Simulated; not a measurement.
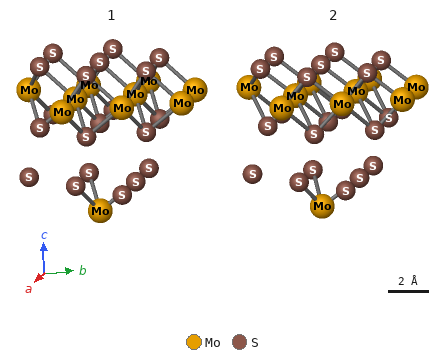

Two geometries of crystalline MoS2 (set up in P1), drawn at one scale. One is the start of a relaxation, the other its converged end. Style: ball-and-stick. Shown: the atoms within 5.0 Å of the atom that moves most (axes of the cell of the calculation), slightly off an axis.

These are results of DFT PBE+D3(BJ), scalar-relativistic, plane waves, PAW, not measurements. Set-up: plane-wave cutoff 420 eV; k-point mesh 12 × 12 × 1; occupations gaussian; smearing width 0.05 eV; no spin polarisation; cell and atoms relaxed; force threshold 0.01 eV/Å; at most 80 steps.

> Which one is relaxed?

Structure 1 is the relaxed one. Case: all atoms moved at random, sigma 0.15 Å for each component, cell strained at random, sigma 0.01; relaxed back. An S atom moves most relative to the cell: 0.35 Å roughly along [−2 −3 0]. By element the largest moves are S 0.35 Å, Mo 0.32 Å. Cell: a 3.121 → 3.149 Å (+0.9 %), b 3.175 → 3.150 Å (−0.8 %), c 24.237 → 24.181 Å (−0.2 %), α 90.4° → 90.0°, β 88.7° → 90.0°, γ 120.5° → 120.0°. Volume +0.4 %. Among the contacts that change: Mo–S 2.731 → 2.399 Å, Mo–S 2.094 → 2.400 Å, Mo–S 2.130 → 2.400 Å, Mo–S 2.213 → 2.400 Å. Among the angles between lasting bonds that change: S–Mo–S 153.7° → 135.5°, S–Mo–S 149.9° → 135.5°, S–Mo–S 121.2° → 135.5°. Within 0.06 Å the space group is P1 at the start and P6_3/mmc at the end; at a tighter tolerance it can be lower. The energy falls by 480 meV per atom in 4 accepted moves (5 points after the start). The largest force component goes from 6.5 to 0.0016 eV/Å. Pressure: 7.36 GPa at the start and −0.01 GPa at the end. At 1 point the geometry stayed and the basis and grid were re-selected for the new cell (energy shift of less than 0.05 meV per atom at most each time). The run took 4 min on 2 threads of Intel(R) Xeon(R) Platinum 8375C CPU @ 2.90GHz (Ice Lake), on a shared host, peak memory 1 GiB.
